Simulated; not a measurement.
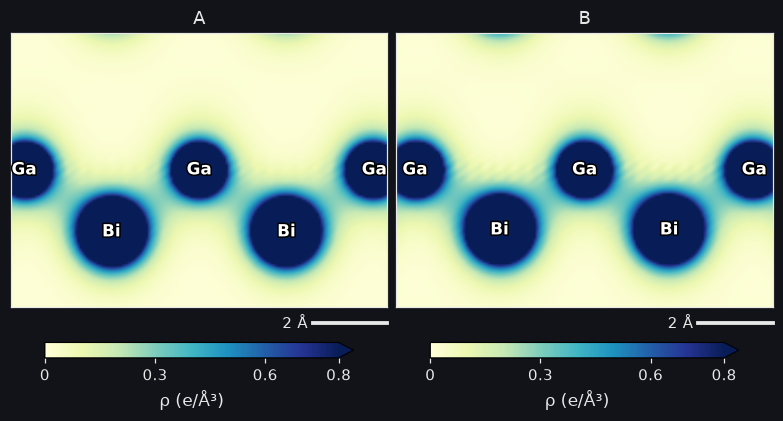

GaBi. The valence charge density (pseudo) of two cells that differ in size, on the (11̄0) plane of each (indices in the axes of the calculation cell), at one length scale and on one colour scale; one has 33.6 and the other 37.0 Å³ an atom.

All numbers below come from an electronic-structure code, DFT PBE, scalar-relativistic, plane waves, PAW.

Q: Which panel shows the smaller cell, and what does the compression change?

A: Panel B is the smaller cell, by 9 % in volume. From the larger cell to the smaller, the shortest Ga–Bi contact goes from 2.88 to 2.79 Å, and the density at its midpoint from 0.3 to 0.35 e/Å³; the pressure goes from −2.8 to 0.0 GPa.

Timing: of two timed runs behind this (PBE single point; inputs of 2 atoms), the shorter needed 15 s of wall time and the longer 56 s, on one thread of Arm Neoverse V1. The hosts were shared, and the program was a development build.
